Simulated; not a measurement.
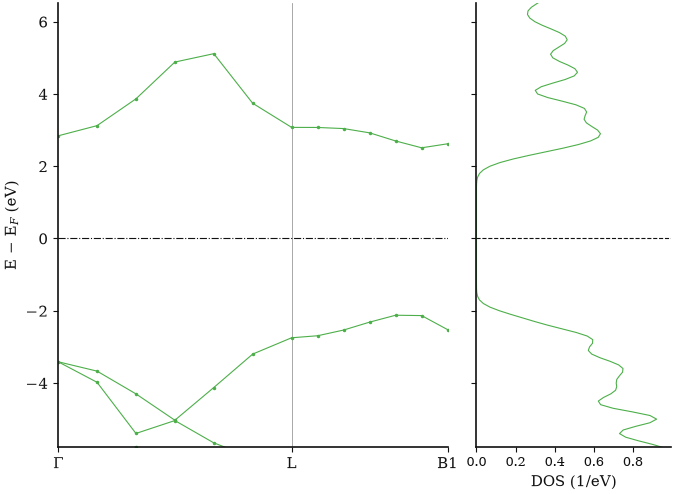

Band structure and density of states. Energies are counted from the Fermi level. The DOS curve is built from the levels of the k mesh with Gaussians 0.55 eV wide, which also blur the band edges; ripples of that width can come from the mesh.

The material is BN, space group R3m, 2 atoms in the primitive cell; a = 2.502 Å, c = 10.119 Å (hexagonal axes).

PBEsol, all-electron LAPW, non-relativistic, no spin polarisation, no spin-orbit coupling, 12×12×12 k mesh.

Q: Read off the fundamental gap and say whether it is direct.

A: The bands leave a gap. The gap along this path is 4.63 eV, from the valence-band top between L and B1 to the conduction-band bottom between L and B1; the smallest direct gap, between L and B1, is only slightly larger at 4.64 eV. Points of the k mesh that the path doesn't sample narrow it to 4.16 eV.

Q: Where is the tallest peak of the filled states in the window?

A: Within the window shown, the tallest peak of the filled states lies 2.9 eV under the valence-band top, at about 0.92 states per eV and cell.

Q: What are the direct gaps at B1, L and Γ?

A: The direct gaps are 5.14 eV at B1, 5.82 eV at L and 6.25 eV at Γ.

Q: How much do the top valence band and the lowest conduction band disperse along the path?

A: The top valence band spans 2.9 eV and the lowest conduction band 2.6 eV.

LDA, GGA and most meta-GGA functionals understate gaps. The usual form of BN is layered hexagonal. In reduced coordinates of the cell that was run, L is (0.5, 0, 0) and B1 is (0.5, 0.197, −0.197).

Cost: the PBEsol band structure behind this (2 atoms in its input) needed 36 s of wall time on one thread of Arm Neoverse V1. Launch command: `dft run input.yaml --threads 1 --pin off --max-ram 3072MiB --backend cpu --events-out ev --progress --plain --runs-dir out`. The host was shared with other jobs. The program was a development build.
